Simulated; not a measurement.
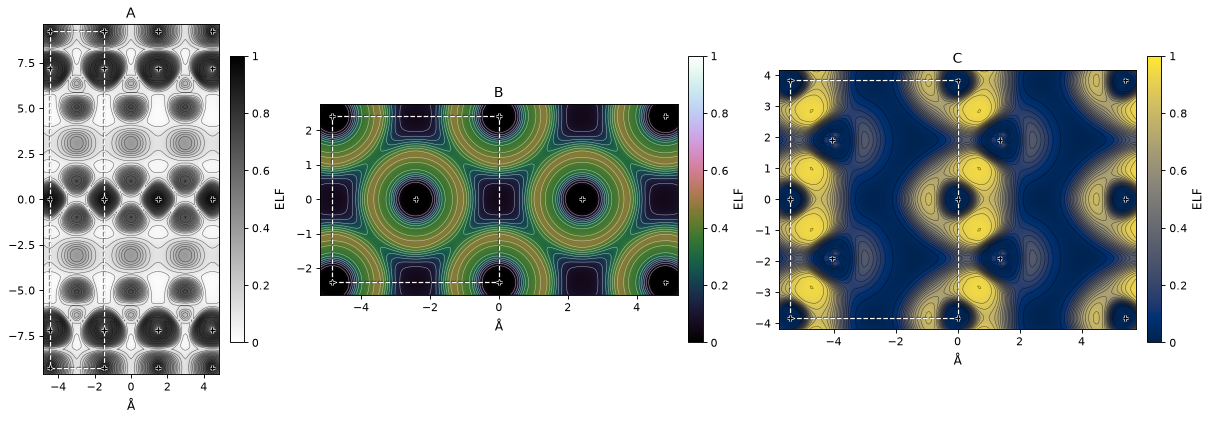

The ELF of 3 systems, each on a plane through atoms (crosses mark nuclei in the plane).

Level of theory: Kohn-Sham DFT of a periodic cell, r2SCAN, built-in PAW.

System 1: AlP, the (101) plane of the conventional cell. Space group F-43m; computed pressure about 3 GPa in this cell.

```
CELL_PARAMETERS angstrom
5.41442 0.00000 0.00000
0.00000 0.00000 -5.41442
0.00000 5.41442 0.00000
ATOMIC_POSITIONS crystal
P 0.75000 0.75000 0.25000
P 0.25000 0.75000 0.75000
P 0.25000 0.25000 0.25000
P 0.75000 0.25000 0.75000
Al 0.50000 0.50000 0.00000
Al 0.00000 0.50000 0.50000
Al 0.00000 0.00000 0.00000
Al 0.50000 0.00000 0.50000
```

System 2: Sb, the (010) plane of the conventional cell. Space group Fm-3m; a structure from a database of computed crystals, not necessarily the ambient phase; computed pressure about −2 GPa in this cell.

```
Sb
1.0
     4.83550    0.00000    0.00000
     0.00000    4.83550    0.00000
     0.00000    0.00000    4.83550
Sb
4
Direct
  0.00000 0.00000 0.00000
  0.50000 0.50000 0.00000
  0.50000 0.00000 0.50000
  0.00000 0.50000 0.50000
```

System 3: CrAgO₂, the (010) plane of the conventional cell. Space group R-3m; not relaxed (largest force 0.6 eV/Å); spin-polarised.

```
Ag Cr O
1.0
     2.98500    0.00000    0.00000
    -1.49250    2.58509    0.00000
     0.00000    0.00000   18.51000
Ag Cr O
3 3 6
Direct
  0.00000 0.00000 0.00000
  0.66667 0.33333 0.33333
  0.33333 0.66667 0.66667
  0.33333 0.66667 0.16667
  0.00000 0.00000 0.50000
  0.66667 0.33333 0.83333
  0.66667 0.33333 0.22143
  0.33333 0.66667 0.55477
  0.00000 0.00000 0.88810
  0.00000 0.00000 0.11190
  0.66667 0.33333 0.44523
  0.33333 0.66667 0.77857
```

Q: Match each panel to its system.

A: Panel A is system 3, CrAgO₂: the plane holds Ag, Cr and O. Ag–O (2.07 Å): the ELF peaks at about 0.85 in the valence shell of O, 0.6 Å from its nucleus, and drops to about 0.10 between the two atoms: no shared electron pair shows on this line. Panel B is system 2, Sb: the plane holds Sb. Sb–Sb (3.42 Å): the ELF is about 0.30 at the midpoint. Panel C is system 1, AlP: the plane holds P and Al. Al–P (2.34 Å): the ELF peaks at about 0.95 between the atoms: localised, covalent bonding.

Wall-clock times: r2SCAN single point (2 runs), 1.8 to 2.7 s each; r2SCAN band structure (4 atoms), 31 s. They ran on 2 threads of AMD EPYC 7R43 (Zen 3). Launch command: `dft run input.yaml --threads 2 --pin off --max-ram 5632MiB --backend cpu --events-out ev --progress --plain --runs-dir out`. The times give a sense of scale, and aren't a controlled comparison. The hosts were shared, and the program was a development build.
